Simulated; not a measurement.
# BN: 7 runs along one coordinate

System: BN (R3m, 2 atoms in the cell).
Method: DFT LDA+D3(BJ), scalar-relativistic, plane waves, PAW, no spin polarisation.

The 7 runs differ only in the geometry, by a strain of the cell at fixed fractional positions. Against run 4, the strain is εzz = η. The structure derives from a Materials Project entry.

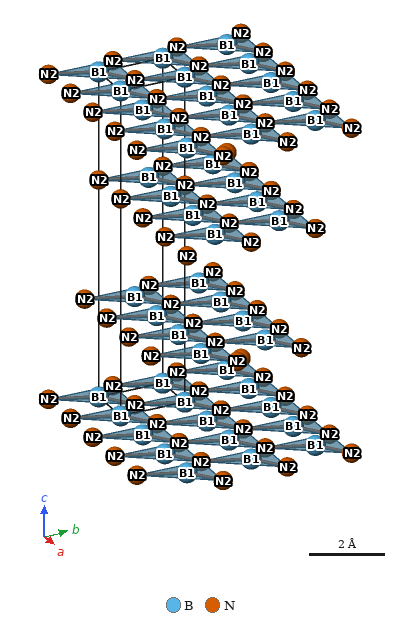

Figure 1. The structure of run 4 (polyhedral view of the cell 3 times as large as that of the calculation, set on its symmetry axes, repeated 4 × 2 × 1, seen slightly off an axis; polyhedra are completed across the faces of the cell; atoms are numbered from 1 in the order of the input).

### Input of run 4
```yaml
crystal:
  lattice:
    - [1.204, 0.6951297241, 2.981567551]
    - [-1.204, 0.6951297241, 2.981567551]
    - [0.0, -1.3902594482, 2.981567551]
  atoms:
    - { symbol: B, position: [3.84556e-05, 3.84556e-05, 3.84556e-05] }
    - { symbol: "N", position: [0.3323945444, 0.3323945444, 0.3323945444] }
basis:
  ecutwfc: 520.0
kpoints:
  mp_grid: { grid: [12, 12, 12] }
hamiltonian:
  xc: lda
  dispersion: d3bj
scf:
  occupations: { method: gaussian, width: 0.05 }
output:
  forces: true
  stress: true
  eigenvalues: true
```

Command:
```bash
dft run input.yaml --threads 1 --pin off --max-ram 2048MiB --backend cpu --events-out ev --progress --plain --runs-dir out
```

Lattice vectors (Å) and fractional positions of run 4:
```
   1.204000    0.695130    2.981568
  -1.204000    0.695130    2.981568
   0.000000   -1.390259    2.981568
B   0.000038  0.000038  0.000038
N   0.332395  0.332395  0.332395
```

Run 2 differs from it as follows:
```diff
-    - [1.204, 0.6951297241, 2.981567551]
-    - [-1.204, 0.6951297241, 2.981567551]
-    - [0.0, -1.3902594482, 2.981567551]
+    - [1.204, 0.6951297241, 2.8026666667]
+    - [-1.204, 0.6951297241, 2.8026666667]
+    - [0.0, -1.3902594482, 2.8026666667]
```

### Results, with one run withheld

| run | strain parameter η (%) | free energy per atom, from the lowest run given (meV) | pressure (GPa) | gap on the mesh (eV) |
| --- | --- | --- | --- | --- |
| 1 | −8.9998 | 19.20 | 36.40 | 3.58 |
| 2 | −6.0002 | ? | ? | ? |
| 3 | −2.9996 | 1.59 | 31.32 | 3.83 |
| 4 | 0.0000 | 0.00 | 29.53 | 3.95 |
| 5 | 2.9995 | 1.47 | 28.08 | 4.07 |
| 6 | 6.0002 | 5.06 | 26.89 | 4.18 |
| 7 | 8.9997 | 10.05 | 25.90 | 4.24 |

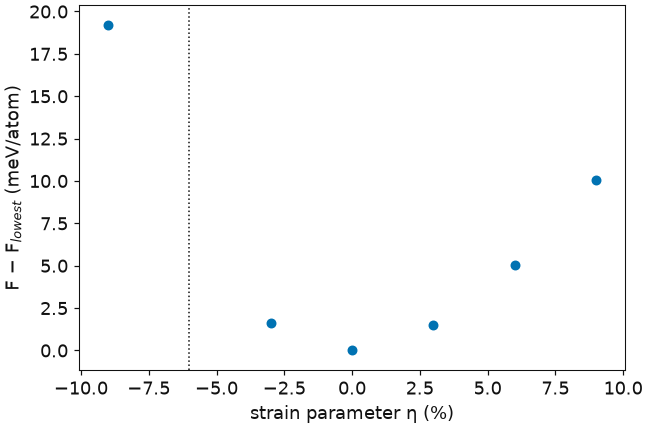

Figure 2. Free energy per atom of the runs given; the dotted line marks run 2.

What should run 2 give?

A cubic polynomial in the coordinate, fitted to the 6 runs given, misses them by at most 0.09 meV per atom. With x = η − 1.0000, it reads F = 0.11141 + 0.3628 x + 0.16171 x² − 0.0065358 x³ (meV per atom). At run 2 it gives 7.74 meV per atom, and the run itself gives 7.47. The fit has its minimum at η = −0.0544 %. The gap on the mesh goes, without turning, from 3.58 eV in run 1 to 4.24 eV in run 7; run 2 has 3.71 eV. These are gaps of this functional on this mesh, which can miss the band edges; they aren't the measured gap.

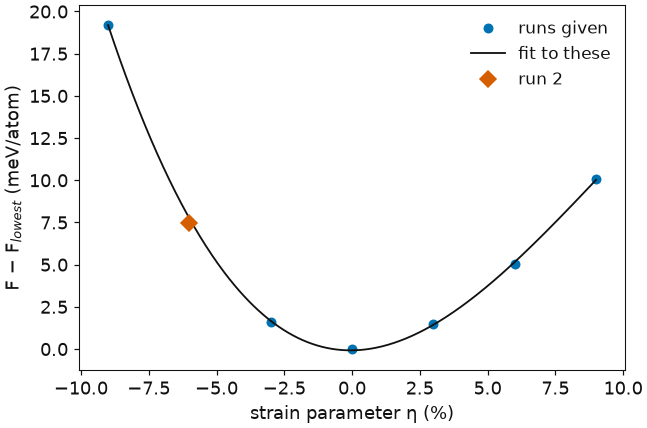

Figure 3. The fit and the withheld run.

### Output, shortened to warnings, some set-up lines, iterations and results (run 2)
```
Warning: the engine holds no damping parameters fitted to this dispersion correction and functional, so the run takes those fitted to pbe (hamiltonian.dispersion, under Limitations)
Basis set: ecut = 520 eV, 395 PW (Γ)
Symmetry: 6 space group operations
k-points: 189 of 1728 (time reversal used)
Initial density: superposition of atomic densities (neutral atoms: chi_scale 0, normalization atom), corrected by the library's trained network
[...]
SCF iter   1: F=—  HF=-526.532987 eV  |F-HF|=—  |Δ(HF+E_count)|=         —  Δρ=8.33e-3  dr2=7.47e-3  ethr=1.77e-3  ⟨swp⟩=4.3  Hψ=9899  notcnv=0
SCF iter   2: F=—  HF=-526.531349 eV  |F-HF|=—  |Δ(HF+E_count)|=   1.64e-3  Δρ=3.59e-3  dr2=5.93e-4  ethr=9.34e-5  ⟨swp⟩=2.3  Hψ=3795  notcnv=0
SCF iter   3: F=—  HF=-526.531194 eV  |F-HF|=—  |Δ(HF+E_count)|=   1.54e-4  Δρ=1.53e-3  dr2=1.01e-4  ethr=7.41e-6  ⟨swp⟩=2.6  Hψ=2342  notcnv=0
SCF iter   4: F=—  HF=-526.531178 eV  |F-HF|=—  |Δ(HF+E_count)|=   1.64e-5  Δρ=3.93e-4  dr2=7.03e-6  ethr=1.26e-6  ⟨swp⟩=1.0  Hψ=1512  notcnv=0
SCF iter   5: F=—  HF=-526.531178 eV  |F-HF|=—  |Δ(HF+E_count)|=   1.03e-7  Δρ=4.94e-5  dr2=1.24e-7  ethr=8.79e-8  ⟨swp⟩=1.3  Hψ=1671  notcnv=0
SCF iter   6: F=-526.531178 eV  HF=-526.531178 eV  |F-HF|=9.04e-10  |Δ(HF+E_count)|=  6.00e-10  Δρ=4.83e-6  dr2=1.44e-9  ethr=1.25e-9  ⟨swp⟩=4.9  Hψ=7123  notcnv=0
SCF 1 converged in 6 iterations: F = -526.531178 eV  dr2 = 1.44e-9
SCF converged after 6 iterations
Free energy (F): -526.531178 eV
Harris-Foulkes:  -526.531178 eV  (|F-HF|=9.04e-10)
Internal energy: -526.531178 eV  (E = F + TS)
E sigma→0 (E₀):  -526.531178 eV
Fermi energy:    9.228519 eV
--- Per-component energies (eV) ---
  E_band       = -0.991261
  E_kinetic    = 189.611422
  E_local      = -278.133813  (includes V_loc(G=0)·N_el)
  E_nonlocal   = 61.586087
  E_hartree    = 83.549059
  E_xc         = -92.840598
  E_vxc        = -115.840826  (∫ρ·V_xc dr)
  E_paw        = -192.633398  (= ΣΔE_a)
  E_vpaw       = -25.311855  (= ΣTr[D̂ρ^β])
  E_aug_tail   = 0.000005  (compensation charges beyond the density's cutoff)
  E_ewald      = -297.426443
  E_disp       = -0.369377  (pairwise vdW)
  E_core_change = 0.125878  (= ΣΔE_core)
  E_smearing   = -0.000000  (= −TS)
  E_closure    = -0.000000  (closes the sum)
  Σ components = -526.531178   (vs F -526.531178, Δ=0.00e0)
--- Forces (eV/Å), atoms counted from 1 ---
  atom   1  B      0.00000000    -0.00000000     0.07669652
  atom   2  N     -0.00000000    -0.00000000    -0.07663763
  max |Σ_I F_I| component: 5.89e-5 eV/Å
--- Stress (GPa, compression-positive) ---
       47.303968       0.000000       0.000000
        0.000000      47.303968       0.000000
        0.000000       0.000000       6.070765
  P = ⅓ Tr σ = 33.5596 GPa (335.596 kbar)
```

Notes on the run: the dispersion correction has no parameters fitted for this combination and takes those fitted for PBE.

Time and hardware: 7 timed runs behind this (LDA+D3(BJ) single point; inputs of 2 atoms) needed 3.1 to 4 s of wall time each (median 3.6 s), on one thread of AMD EPYC 7R43 (Zen 3). The hosts were shared, and the program was a development build.
